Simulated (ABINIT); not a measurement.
**BiTe: geometry relaxation (part 1 of 3)**

BiTe (R-3m, 2 atoms in the cell), computed with Kohn-Sham DFT of a periodic cell, PBEsol, JTH PAW PBE v2.0, no spin polarisation (ABINIT 10.8.3).

The structure derives from a Materials Project entry.

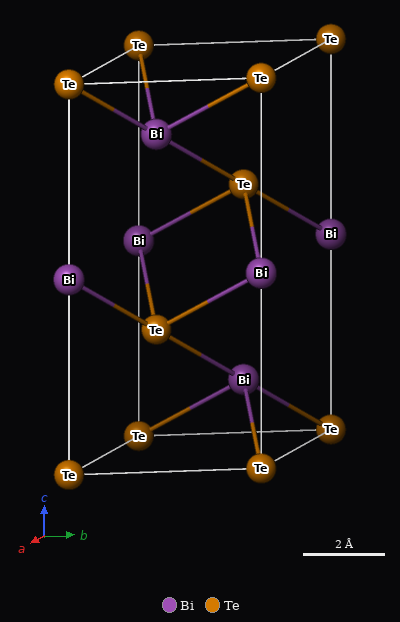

Figure 1. The starting structure (ball-and-stick view of the cell 3 times as large as that of the calculation, set on its symmetry axes, seen slightly off an axis). An atom can appear more than once, as a periodic image. Near neighbours in the periodic cell (some may lie outside the picture): Bi has 6 Te at 3.25 Å; Te has 6 Bi at 3.25 Å.

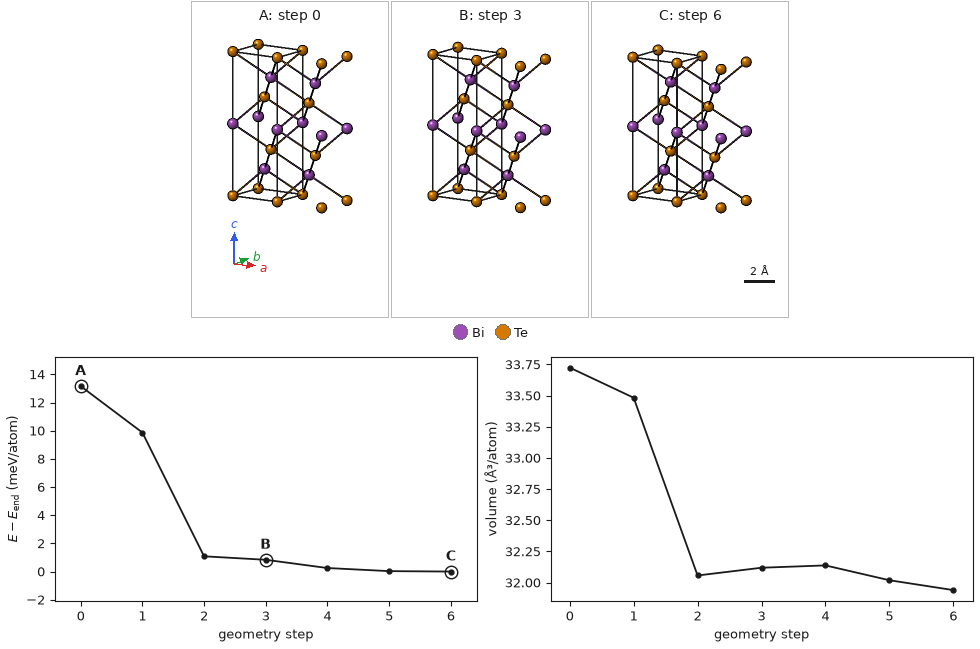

Figure 2. Frames of the relaxation (ball-and-stick view of the cell 3 times as large as that of the calculation, set on its symmetry axes, repeated 2 × 1 × 1, seen slightly off an axis) above the curves, on which the letters mark them (steps are counted from 0).

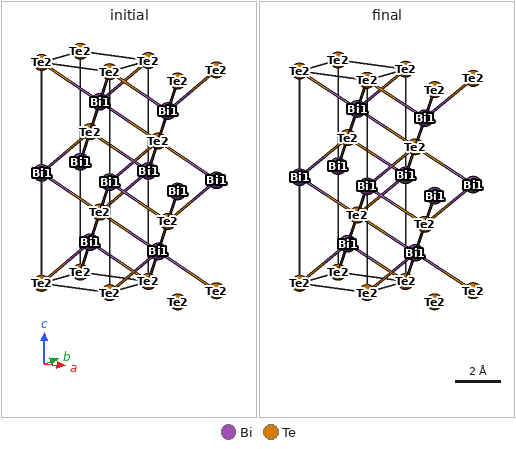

Figure 3. Before (left) and after (right) the relaxation, at one scale (ball-and-stick view of the cell 3 times as large as that of the calculation, set on its symmetry axes, repeated 2 × 1 × 1, seen slightly off an axis). Over 6 geometry steps the energy falls by 13.2 meV per atom. All forces vanish by symmetry, so only the cell relaxes. No atom moves by more than 0.005 Å relative to the cell. The drawn cell changes as follows: a = b 4.845 → 4.811 Å (−0.7 %), c 9.952 → 9.562 Å (−3.9 %); the volume changes by −5.3 %. Among the contacts that change: Bi1–Te2 3.252 → 3.202 Å. The space group stays R-3m (No. 166). (Atoms are counted from 1 in the order of the input.)

The input that produced these results follows, with the program's output.

Input:
```
# Pseudopotentials
pp_dirpath "./"
pseudos "Bi.GGA_PBE-JTH.xml, Te.GGA_PBE-JTH.xml"

# Structure
acell 3*1.0
rprim
     4.5782541706     2.6432562778     6.2687732694
    -4.5782541706     2.6432562778     6.2687732694
     0.0000000000    -5.2865125556     6.2687732694
ntypat 2
znucl 83 52
natom 2
typat 1 2
xred
     0.5000000000     0.5000000000     0.5000000000
     0.0000000000     0.0000000000     0.0000000000
chkprim 0
chksymtnons 0
tolsym 1.0e-6

# Plane-wave basis
ecut 22.0
pawecutdg 44.0
pawxcdev 0

# k points
kptopt 1
ngkpt 7 7 7
nshiftk 1
shiftk 0.0 0.0 0.0

# Exchange and correlation
ixc -116133

# Bands and occupations
nband 15
occopt 3
tsmear 0.00183747

# SCF cycle
nstep 100
tolvrs 1.0e-9

# Output
iomode 3
prtwf 0
prtden 0
prteig 0
prtebands 0
enunit 2

# Relaxation
ionmov 22
ntime 60
tolmxf 0.0001
optcell 2
dilatmx 1.08
ecutsm 0.5
```

Command:
```bash
abinit run.abi > log 2>&1
```

Output:
```
.Version 10.8.3 of ABINIT
 Symmetries : space group R-3 m (#166); Bravais hR (rhombohedral)
================================================================================
 Values of the parameters that define the memory need of the present run
     intxc =       0    ionmov =      22      iscf =      17    lmnmax =      18
     lnmax =       6     mgfft =      40  mpssoang =       3    mqgrid =    3001
     natom =       2  nloc_mem =       2    nspden =       1   nspinor =       1
    nsppol =       1      nsym =      12    n1xccc =       1    ntypat =       2
    occopt =       3   xclevel =       2
       mpw =        2853          nfft =       64000          nkpt =          44
 PAW method is used; the additional fine FFT grid is defined by:
   mgfftf=        54    nfftf =    157464
================================================================================
================================================================================

--------------------------------------------------------------------------------
------------- Echo of variables that govern the present computation ------------
--------------------------------------------------------------------------------
 -outvars: echo values of preprocessed input variables --------
            acell      1.0000000000E+00  1.0000000000E+00  1.0000000000E+00 Bohr
              amu      2.08980370E+02  1.27600000E+02
          chkprim           0
      chksymtnons           0
          dilatmx      1.08000000E+00
             ecut      2.20000000E+01 Hartree
           ecutsm      5.00000000E-01 Hartree
           enunit           2
           ionmov          22
              ixc     -116133
         kptrlatt        7    0    0      0    7    0      0    0    7
          kptrlen      5.74020203E+01
            natom           2
            nband          15
            ngfft          40      40      40
          ngfftdg          54      54      54
             nkpt          44
            nstep         100
             nsym          12
            ntime          60
           ntypat           2
           occopt           3
          optcell           2
        pawecutdg      4.40000000E+01 Hartree
         pawxcdev           0
           prtden           0
        prtebands           0
           prteig           0
            prtwf           0
            rprim      4.5782541706E+00  2.6432562778E+00  6.2687732694E+00
                      -4.5782541706E+00  2.6432562778E+00  6.2687732694E+00
                       0.0000000000E+00 -5.2865125556E+00  6.2687732694E+00
          spgroup         166
           tolmxf      1.00000000E-04
           tolsym      1.00000000E-06
           tolvrs      1.00000000E-09
           tsmear      1.83747000E-03 Hartree
            typat      1  2
           useylm           1
           xangst      1.0051459183E-16 -7.9709334504E-17  4.9759379284E+00
                       0.0000000000E+00  0.0000000000E+00  0.0000000000E+00
            xcart      1.8994505021E-16 -1.5062881189E-16  9.4031599041E+00
                       0.0000000000E+00  0.0000000000E+00  0.0000000000E+00
             xred      5.0000000000E-01  5.0000000000E-01  5.0000000000E-01
                       0.0000000000E+00  0.0000000000E+00  0.0000000000E+00
            znucl       83.00000   52.00000

================================================================================

 chkinp: Checking input parameters for consistency.

================================================================================
== DATASET  1 ==================================================================

--- !DatasetInfo
iteration_state: {dtset: 1, }
dimensions: {natom: 2, nkpt: 44, mband: 15, nsppol: 1, nspinor: 1, nspden: 1, mpw: 2853, }
cutoff_energies: {ecut:  22.0, pawecutdg:  44.0, }
electrons: {nelect:   2.10000000E+01, charge:   0.00000000E+00, occopt:   3.00000000E+00, tsmear:   1.83747000E-03, }
meta: {optdriver: 0, ionmov: 22, optcell: 2, iscf: 17, paral_kgb: 0, }
...

 Real(R)+Recip(G) space primitive vectors, cartesian coordinates (Bohr,Bohr^-1):
 R(1)=  4.5782542  2.6432563  6.2687733  G(1)=  0.1092119  0.0630535  0.0531736
 R(2)= -4.5782542  2.6432563  6.2687733  G(2)= -0.1092119  0.0630535  0.0531736
 R(3)=  0.0000000 -5.2865126  6.2687733  G(3)=  0.0000000 -0.1261071  0.0531736
 Unit cell volume ucvol=  4.5516932E+02 bohr^3
 Angles (23,13,12)=  6.78771820E+01  6.78771820E+01  6.78771820E+01 degrees

 Coarse grid specifications (used for wave-functions):

 getcut: wavevector=  0.0000  0.0000  0.0000  ngfft=  40  40  40
         ecut(hartree)=     25.661   => boxcut(ratio)=   2.14017

 Fine grid specifications (used for densities):

 getcut: wavevector=  0.0000  0.0000  0.0000  ngfft=  54  54  54
         ecut(hartree)=     51.322   => boxcut(ratio)=   2.04204

--- Pseudopotential description ------------------------------------------------
- pspini: atom type   1  psp file is ./Bi.GGA_PBE-JTH.xml
 Pseudopotential format is: paw10
 basis_size (lnmax)=  6 (lmn_size= 18), orbitals=   0   0   1   1   2   2
 Spheres core radius: rc_sph= 2.41230754
 Shapefunction is BESSEL type: shapef(r,l)=aa(1,l)*jl(q(1,l)*r)+aa(2,l)*jl(q(2,l)*r)
 Radius for shape functions =  2.20555141
 Compensation charge density is not taken into account in XC energy/potential

- pspini: atom type   2  psp file is ./Te.GGA_PBE-JTH.xml
 Pseudopotential format is: paw10
 basis_size (lnmax)=  4 (lmn_size=  8), orbitals=   0   0   1   1
 Spheres core radius: rc_sph= 2.31107438
 Shapefunction is SIN type: shapef(r)=[sin(pi*r/rshp)/(pi*r/rshp)]**2
 Radius for shape functions =  2.10488624
 Compensation charge density is not taken into account in XC energy/potential

   2.90070400E+03                                ecore*ucvol(ha*bohr**3)
--------------------------------------------------------------------------------

================================================================================

=== [ionmov=22] Limited-memory Broyden-Fletcher-Goldfarb-Shanno method
================================================================================

--- Iteration: ( 1/60) Internal Cycle: (1/1)
--------------------------------------------------------------------------------

---SELF-CONSISTENT-FIELD CONVERGENCE--------------------------------------------

--- !BeginCycle
iteration_state: {dtset: 1, itime: 1, icycle: 1, }
solver: {iscf: 17, nstep: 100, nline: 4, wfoptalg: 10, }
tolerances: {tolvrs: 1.00E-09, }
...

     iter   Etot(hartree)      deltaE(h)  residm     nres2
 ETOT  1  -78.980388863699    -7.898E+01 3.028E+00 2.879E+00
 ETOT  2  -80.543852624871    -1.563E+00 3.584E-01 2.080E+00
 ETOT  3  -80.536795072153     7.058E-03 1.714E-01 4.709E-01
 ETOT  4  -80.535629079944     1.166E-03 2.836E-02 9.987E-02
 ETOT  5  -80.535586246772     4.283E-05 1.533E-03 1.821E-02
 ETOT  6  -80.535549867991     3.638E-05 7.876E-04 3.327E-04
 ETOT  7  -80.535561272378    -1.140E-05 2.958E-04 2.136E-04
 ETOT  8  -80.535561572249    -2.999E-07 3.992E-04 7.364E-06
 ETOT  9  -80.535561616550    -4.430E-08 1.621E-04 5.778E-07
 ETOT 10  -80.535561619797    -3.248E-09 2.014E-04 1.850E-08
 ETOT 11  -80.535561620014    -2.169E-10 1.011E-04 5.797E-09
 ETOT 12  -80.535561620006     8.612E-12 9.930E-05 1.150E-09
 ETOT 13  -80.535561619999     6.381E-12 8.800E-05 1.335E-10

 At SCF step   13       nres2   =  1.34E-10 < tolvrs=  1.00E-09 =>converged.

 Cartesian components of stress tensor (hartree/bohr^3)
  sigma(1 1)=  8.17865617E-05  sigma(3 2)=  0.00000000E+00
  sigma(2 2)=  8.17865618E-05  sigma(3 1)=  0.00000000E+00
  sigma(3 3)=  7.55887557E-05  sigma(2 1)=  0.00000000E+00

--- !ResultsGS
iteration_state: {dtset: 1, itime: 1, icycle: 1, }
comment   : Summary of ground state results
lattice_vectors:
- [  4.5782542,   2.6432563,   6.2687733, ]
- [ -4.5782542,   2.6432563,   6.2687733, ]
- [  0.0000000,  -5.2865126,   6.2687733, ]
lattice_lengths: [   8.20029,    8.20029,    8.20029, ]
lattice_angles: [ 67.877,  67.877,  67.877, ] # degrees, (23, 13, 12)
lattice_volume:   4.5516932E+02
convergence: {deltae:  6.381E-12, res2:  1.335E-10, residm:  8.800E-05, diffor: null, }
etotal    :  -8.05355616E+01
entropy   :   0.00000000E+00
fermie    :  -1.59550184E-03
cartesian_stress_tensor: # hartree/bohr^3
- [  8.17865617E-05,   0.00000000E+00,   0.00000000E+00, ]
- [  0.00000000E+00,   8.17865618E-05,   0.00000000E+00, ]
- [  0.00000000E+00,   0.00000000E+00,   7.55887557E-05, ]
pressure_GPa:  -2.3455E+00
xred      :
- [  5.0000E-01,   5.0000E-01,   5.0000E-01, Bi]
- [  0.0000E+00,   0.0000E+00,   0.0000E+00, Te]
cartesian_forces: # hartree/bohr
- [ -0.00000000E+00,  -0.00000000E+00,  -0.00000000E+00, ]
- [ -0.00000000E+00,  -0.00000000E+00,  -0.00000000E+00, ]
force_length_stats: {min:   0.00000000E+00, max:   0.00000000E+00, mean:   0.00000000E+00, }
...

 Integrated electronic density in atomic spheres:
 ------------------------------------------------
 Atom  Sphere_radius  Integrated_density
    1        2.41231         12.09542303
    2        2.31107          3.06272270

---OUTPUT-----------------------------------------------------------------------

 Cartesian coordinates (xcart) [bohr]
  1.89945050210749E-16 -1.50628811890208E-16  9.40315990410000E+00
  0.00000000000000E+00  0.00000000000000E+00  0.00000000000000E+00
 Reduced coordinates (xred)
  5.00000000000000E-01  5.00000000000000E-01  5.00000000000000E-01
  0.00000000000000E+00  0.00000000000000E+00  0.00000000000000E+00
 Cartesian forces (fcart) [Ha/bohr]; max,rms= 0.00000E+00 0.00000E+00 (free atoms)
 -0.00000000000000E+00 -0.00000000000000E+00 -0.00000000000000E+00
 -0.00000000000000E+00 -0.00000000000000E+00 -0.00000000000000E+00
 Gradient of E wrt nuclear positions in reduced coordinates (gred)
  0.00000000000000E+00 -0.00000000000000E+00 -0.00000000000000E+00
  0.00000000000000E+00 -0.00000000000000E+00 -0.00000000000000E+00
 Scale of Primitive Cell (acell) [bohr]
  1.00000000000000E+00  1.00000000000000E+00  1.00000000000000E+00
 Real space primitive translations (rprimd) [bohr]
  4.57825417060000E+00  2.64325627780000E+00  6.26877326940000E+00
 -4.57825417060000E+00  2.64325627780000E+00  6.26877326940000E+00
  0.00000000000000E+00 -5.28651255560000E+00  6.26877326940000E+00
 Unitary Cell Volume (ucvol) [Bohr^3]=  4.55169323631582E+02
 Angles (23,13,12)= [degrees]
  6.78771820141133E+01  6.78771820141133E+01  6.78771820143636E+01
 Lengths [Bohr]
  8.20028861101177E+00  8.20028861101177E+00  8.20028861099781E+00
 Stress tensor in cartesian coordinates (strten) [Ha/bohr^3]
  8.17865616602412E-05  0.00000000000000E+00  0.00000000000000E+00
  0.00000000000000E+00  8.17865618140765E-05  0.00000000000000E+00
  0.00000000000000E+00  0.00000000000000E+00  7.55887557191640E-05
 Total energy (etotal) [Ha]= -8.05355616199992E+01

--- Iteration: ( 2/60) Internal Cycle: (1/1)
--------------------------------------------------------------------------------

---SELF-CONSISTENT-FIELD CONVERGENCE--------------------------------------------

--- !BeginCycle
iteration_state: {dtset: 1, itime: 2, icycle: 1, }
solver: {iscf: 17, nstep: 100, nline: 4, wfoptalg: 10, }
tolerances: {tolvrs: 1.00E-09, }
...

     iter   Etot(hartree)      deltaE(h)  residm     nres2
 ETOT  1  -80.536725463507    -8.054E+01 1.147E+02 1.482E-01
 ETOT  2  -80.535855366909     8.701E-04 4.746E-02 4.915E-03
 ETOT  3  -80.535808980725     4.639E-05 4.926E-01 1.489E-03
 ETOT  4  -80.535802505677     6.475E-06 1.464E-01 5.651E-05
 ETOT  5  -80.535803734325    -1.229E-06 2.520E-01 2.584E-05
 ETOT  6  -80.535803736085    -1.759E-09 5.338E-03 1.016E-05
 ETOT  7  -80.535803750717    -1.463E-08 2.887E-02 8.604E-07
 ETOT  8  -80.535803752584    -1.867E-09 5.387E-03 1.611E-07
 ETOT  9  -80.535803752134     4.496E-10 8.310E-03 5.885E-08
 ETOT 10  -80.535803752097     3.709E-11 6.712E-04 9.178E-09
 ETOT 11  -80.535803752080     1.711E-11 1.797E-03 1.291E-09
 ETOT 12  -80.535803752077     3.084E-12 1.272E-04 1.317E-10

 At SCF step   12       nres2   =  1.32E-10 < tolvrs=  1.00E-09 =>converged.
```

The PBEsol cell relaxation behind this (2 atoms in its input) needed 6.7 min on one thread of Arm Neoverse V2. The host was shared, so the time is rough.
